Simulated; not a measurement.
Given this structure:

```
CELL_PARAMETERS angstrom
3.85917 0.00000 0.00000
0.00000 3.85917 0.00000
0.00000 0.00000 25.70616
ATOMIC_POSITIONS crystal
Al 0.50000 0.00000 0.28617
Al 0.00000 0.50000 0.28617
Ta 0.00000 0.00000 0.36686
Al 0.50000 0.50000 0.36928
Al 0.00000 0.50000 0.45275
Al 0.50000 0.00000 0.45275
Ta 0.50000 0.50000 0.53417
Al 0.00000 0.00000 0.53843
Al 0.50000 0.00000 0.62050
Al 0.00000 0.50000 0.62050
Ta 0.00000 0.00000 0.69944
Al 0.50000 0.50000 0.71383
```

Q: Describe what this structure looks like.

A: The material is TaAl₃. The cell comprises 3 formula units: 3 Ta, 9 Al. Numbers of contacts at bonding distance: Ta 8 to 12 (mean 10.7) and Al 4 to 12 (mean 9.8).

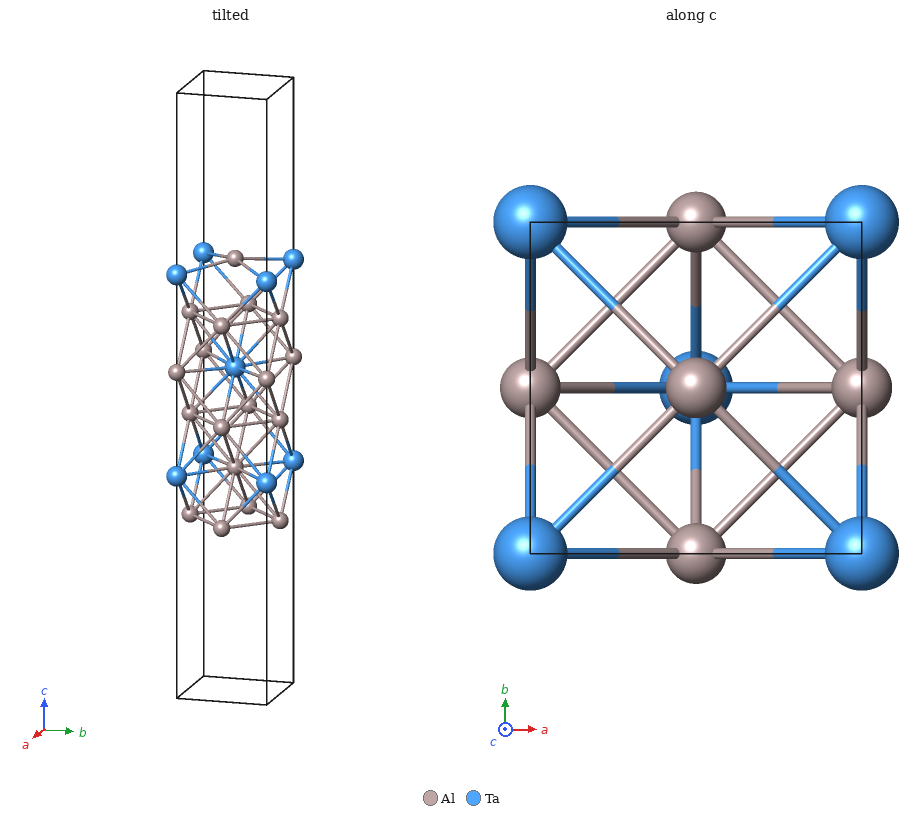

A ball-and-stick rendering, viewed slightly off an axis and along the c axis. The simulation cell is drawn as a box.

The model was built from a structure based on an entry of the Crystallography Open Database, from which, or from its relaxed cell, a slab was cut. Earlier steps of the study may have refined or changed the cell and positions. A calculation with the program used it as input.

The PBE single point behind this (12 atoms in its input) took 89 s of wall time on 2 threads of Arm Neoverse V2, with a peak memory of 0.94 GiB. The command was `dft run input.yaml --threads 2 --pin off --max-ram 5632MiB --backend cpu --events-out ev --progress --plain --runs-dir out`. The host was shared, and the program was a development build.
